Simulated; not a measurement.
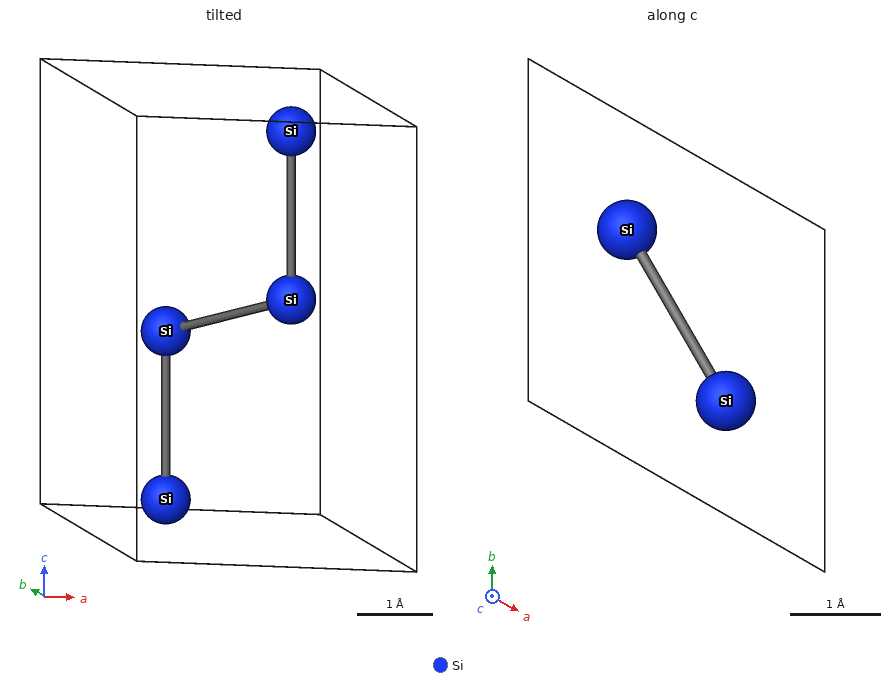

Drawn in the ball-and-stick manner and seen slightly off an axis and along the c axis. The parallelepiped is the conventional unit cell.

Si, hexagonal diamond (lonsdaleite type), space group P6_3/mmc (No. 194), a = 3.832 Å, b = 3.832 Å, c = 6.144 Å, α = 90.00°, β = 90.00°, γ = 120.00°. Starting structure: a structure listed in the Materials Project. The cell was then strained or its atoms displaced on purpose. It was run through an electronic-structure code as a DFT input.

This one geometry was computed with an electronic-structure code (DFT, plane waves, PAW) at three levels of theory: HSE06, PBE and r2SCAN. It was relaxed with r2SCAN and then strained.

Question: How does the band gap change with the level of theory?

Answer: PBE: a gap of 0.25 eV, indirect; r2SCAN: a gap of 0.43 eV, indirect; HSE06: a gap of 0.79 eV, indirect.

Question: Collect the results in a table.

Answer:
| level | cutoff (eV) | k-mesh of the run's cell | gap (eV) | pressure (GPa) |
| --- | --- | --- | --- | --- |
| HSE06 | 420 | 6×6×4 | 0.79 | 3.2 |
| PBE | 420 | 12×12×4 | 0.25 | 4.5 |
| r2SCAN | 500 | 12×12×4 | 0.43 | 3.4 |

Gaps are taken on the k-mesh, the band path or extra points of each run.

Wall time of the runs with 4 atoms in the input: PBE single point, 2 s; r2SCAN single point, 5.4 s; HSE06 single point, 62 s. They ran on 4 threads of Arm Neoverse N1. This isn't a like-for-like benchmark. The hosts were shared, and the program was a development build.
